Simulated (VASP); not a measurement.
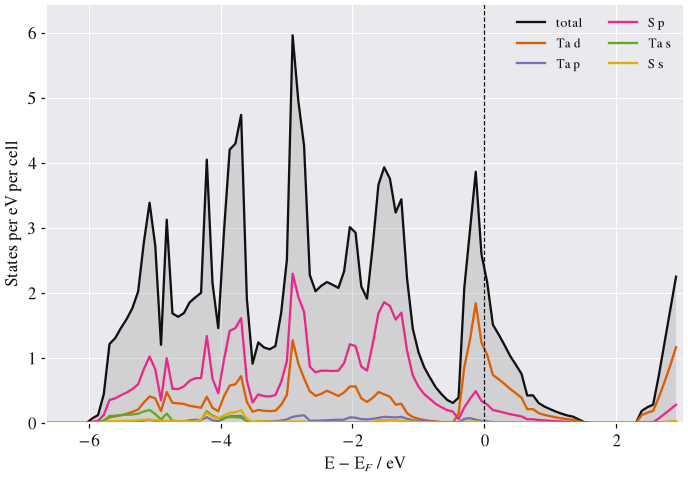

Density of states. Energies are counted from the Fermi level. The partial curves are projected inside the PAW spheres; the rest of the total lies in parts that aren't drawn and between the spheres.

System: TaS₂, space group R3m, 3 atoms in the primitive cell; a = 3.338 Å, c = 18.985 Å (hexagonal axes).

Method: PBEsol, VASP PAW PBE potentials, release 64 (Ta_pv, S), no spin polarisation, no spin-orbit coupling, 9×9×9 k mesh in the self-consistent step, 520 eV cutoff, Gaussian smearing of 0.02 eV (VASP 6.6.1).

Question: What is the density of states at the Fermi level?

Answer: It is a metal. The density of states is about 2.5 per eV and cell at the Fermi level (mean within 0.1 eV) and changes fast nearby: within 0.3 eV it runs from 1.2 to 3.9 per eV and cell.

Question: Where is the tallest peak in the window, and which states make it?

Answer: The tallest peak in the window is at −2.9 eV; by projected weight it is S p (64 %) and Ta d (31 %).

The density of states was taken on a 14×14×14 mesh with the tetrahedron method. The PAW data sets were made with another functional. An odd number of electrons without spin polarisation forces a metal. Spin-orbit coupling is left out, which matters for Ta. Most measured crystals of this composition in the Crystallography Open Database have another space group (No. 194).

Cost: the VASP run behind this (3 atoms in its input) needed 5.7 min on one MPI rank of Intel Xeon 6975P-C (Granite Rapids). Command: `mpirun -np 1 vasp_std > vasp.out`. The host was shared with other jobs.
